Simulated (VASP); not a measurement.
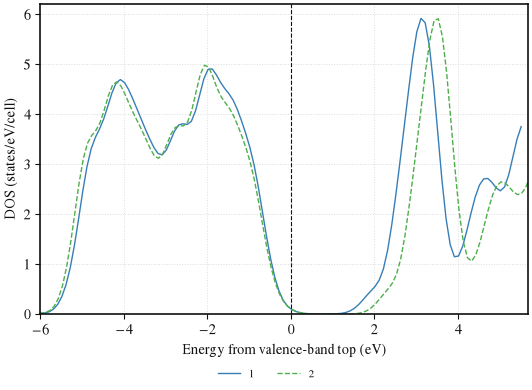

Total densities of states of TiPbO3, space group P4mm (No. 99), 5 atoms in the cell (a = 3.877 Å, c = 4.177 Å (tetragonal axes)), by two methods on the same cell. The DOS curves are built from the levels of the k mesh with Gaussians 0.55 eV wide, which also blur the band edges; ripples of that width can come from the mesh. Each is counted from its own valence-band top.

> Which curve is which? The methods: PBEsol, r2SCAN.

1 is PBEsol; 2 is r2SCAN. PBEsol gives a gap of 1.65 eV and r2SCAN gives a gap of 2.04 eV.

Settings. PBEsol: VASP PAW PBE potentials, release 64 (Ti_sv, Pb_d, O), no spin polarisation, no spin-orbit coupling, 8×8×8 k mesh, 520 eV cutoff, Gaussian smearing of 0.03 eV (VASP 6.6.1). r2SCAN: VASP PAW PBE potentials, release 64 (Ti_sv, Pb_d, O), no spin polarisation, no spin-orbit coupling, 8×8×8 k mesh, 520 eV cutoff, Gaussian smearing of 0.03 eV (VASP 6.6.1).

Gaps are the smallest over all k points computed. The PAW data sets were made with another functional. Spin-orbit coupling is left out, which matters for Pb. The cell was relaxed beforehand with PBEsol.

Wall-clock times with 5 atoms in the input: PBEsol band structure, 69 s; r2SCAN band structure, 4.1 min. They ran on 2 MPI ranks of Intel Xeon 6975P-C (Granite Rapids). Launch command: `mpirun -np 2 vasp_std > vasp.out`. This isn't a like-for-like benchmark. The hosts were shared, so the times are rough.
